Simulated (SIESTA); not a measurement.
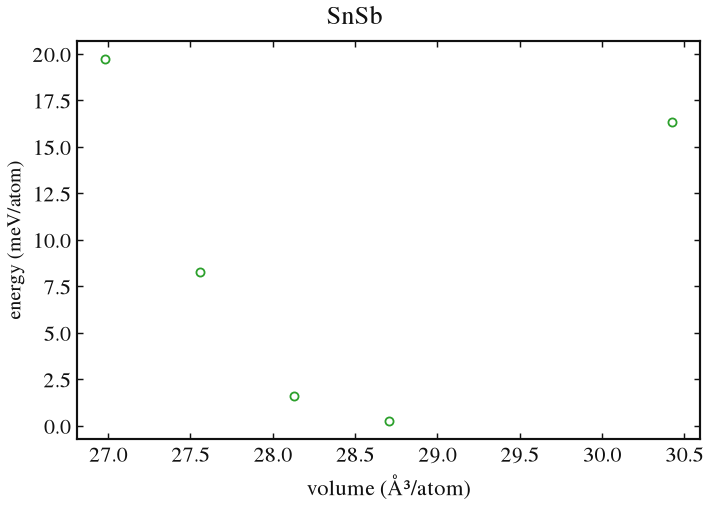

Plotted: energy against volume for SnSb, space group R-3m (No. 166).

Cell as given: a = 4.354 Å, b = 4.354 Å, c = 4.354 Å, α = 59.29°, β = 59.29°, γ = 59.29°; 2 atoms.

Calculation (SIESTA 5.4.2): DFT in numerical atomic orbitals with pseudopotentials, collinear spins; energies at scaled volumes of the given cell, shape and fractions fixed, counted from the fit's minimum, third-order Birch-Murnaghan fit. Level: PBE with D4, collinear spin.

k mesh 8×8×8; occupations Fermi–Dirac; smearing width 0.05 eV; potentials PseudoDojo 0.4 standard NC; program settings basis TZTP, mesh cutoff 500 Ry.

The points at volume 29.28 Å³/atom and 29.85 Å³/atom are left out of the plot. What values does the calculation give there?

```
volume (Å³/atom)  energy (meV/atom)
           29.28               2.14
           29.85               7.53
```

Note: shape and atomic fractions are frozen while scaling, which makes layered, chain and framework solids too stiff.

Time and hardware: the PBE+D4 equation of state behind this (2 atoms in its input) took 16 min of wall time on one thread of Arm Neoverse V1. The host was shared with other jobs.
